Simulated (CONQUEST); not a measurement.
## A series of single points on OsSi

System: OsSi (Pm-3m, 2 atoms in the cell).
Method: Kohn-Sham DFT of a periodic cell, PBE, PseudoDojo NC PBE, no spin polarisation (CONQUEST 1.3).

The 7 runs differ only in the geometry, by an even scaling of the cell at fixed fractional positions. The structure derives from a Materials Project entry.

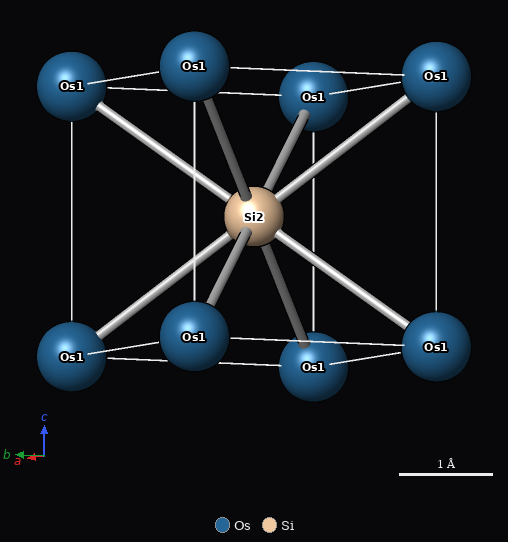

Figure 1. The structure of run 4 (ball-and-stick view of the cell of the calculation, seen at an oblique angle; atoms are numbered from 1 in the order of the input).

## Input of run 4
```
IO.Title SiOs
IO.Coordinates coords.dat
IO.FractionalAtomicCoords T
IO.Iprint 2
IO.Iprint_init 1
General.NumberOfSpecies 2
General.PseudopotentialType hamann
AtomMove.TypeOfRun static
AtomMove.FullStress T
Grid.PointsAlongX 32
Grid.PointsAlongY 32
Grid.PointsAlongZ 32
DM.SolutionMethod diagon
Diag.MPMesh T
Diag.GammaCentred T
Diag.MPMeshX 9
Diag.MPMeshY 9
Diag.MPMeshZ 9
Diag.kT 0.00183747
minE.SCTolerance 1e-6
SC.MaxIters 100
IO.AtomChargeOutput T
%block ChemicalSpeciesLabel
1 190.200 Os
2 28.090 Si
%endblock
```

Command:
```bash
Conquest
```

Lattice vectors (Å) and fractional positions of run 4:
```
   2.937789    0.000000    0.000000
   0.000000    2.937789    0.000000
   0.000000    0.000000    2.937789
Os  0.000000  0.000000  0.000000
Si  0.500000  0.500000  0.500000
```

Run 3 has the same physical settings and fractional positions; its lattice vectors (Å) are:
```
   2.918072    0.000000    0.000000
   0.000000    2.918072    0.000000
   0.000000    0.000000    2.918072
```

## Results, with one run withheld

```tsv
run	volume per atom (Å³)	free energy per atom, from the lowest run given (meV)	pressure (GPa)
1	11.917	134.52	36.42
2	12.170	83.37	28.49
3	12.424	?	?
4	12.677	19.87	13.05
5	12.931	4.85	5.98
6	13.185	0.00	0.38
7	13.438	3.00	−4.64
```

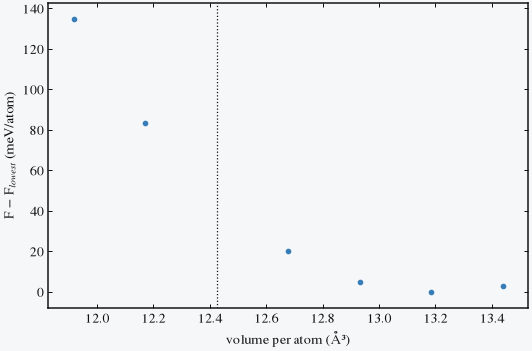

Figure 2. Free energy per atom of the runs given; the dotted line marks run 3.

Fit the runs given and predict run 3.

A cubic polynomial in V^(−2/3) (the Birch–Murnaghan form), fitted to the 6 runs given, misses them by at most 0.23 meV per atom. With x = V^(−2/3) − 0.18370 Å⁻², it reads F = 18.047 + 7785.9 x + 8.3857e+05 x² + 2.3226e+06 x³ (meV per atom). At run 3 it gives 45.47 meV per atom, and the run itself gives 45.44. The slope of the fit gives a pressure −dF/dV of 19.87 GPa there, and the run prints 19.79 GPa. The two needn't agree exactly: the fit is approximate, and the printed stress carries an error of its own. The fit has its minimum at 13.208 Å³ per atom, where V d²F/dV² gives 278 GPa: the bulk modulus at this level, since symmetry fixes the shape and the positions.

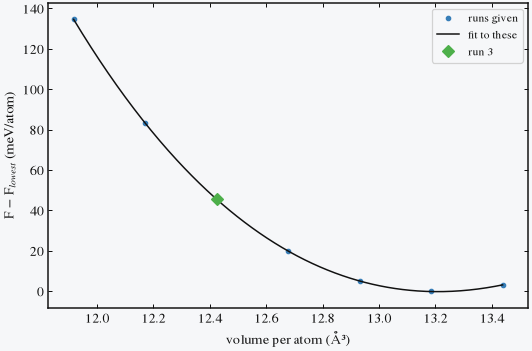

Figure 3. The fit and the withheld run.

## Some lines of the output (run 3)
```
[...]
          DFT Total Energy                 :      -105.423242279270170 Ha
          Free Energy (E-TS)               :      -105.423511601867716 Ha
          DFT Total Energy                 :      -105.423271458231596 Ha
          Free Energy (E-TS)               :      -105.423484579496346 Ha
          DFT Total Energy                 :      -105.423331123818485 Ha
          Free Energy (E-TS)               :      -105.423480396320372 Ha
          DFT Total Energy                 :      -105.423334820481628 Ha
          Free Energy (E-TS)               :      -105.423480332752732 Ha
          DFT Total Energy                 :      -105.423334802369652 Ha
          Free Energy (E-TS)               :      -105.423480163918782 Ha
          DFT Total Energy                 :      -105.423334616628608 Ha
      | Free Energy as E-TS      =      -105.423480163918782 Ha
      |* DFT total energy        =      -105.423334616628608 Ha
    force: Average pressure:     19.79153986 GPa
```

Notes: Spin–orbit coupling is left out, which matters for Os. With a small basis of atomic orbitals these values can differ much from converged plane-wave results.

Run times: 7 timed runs behind this (PBE equation of state) took 47 to 53 s of wall time each (median 51 s), on one thread of Intel Xeon 6975P-C (Granite Rapids). The hosts were shared with other jobs.
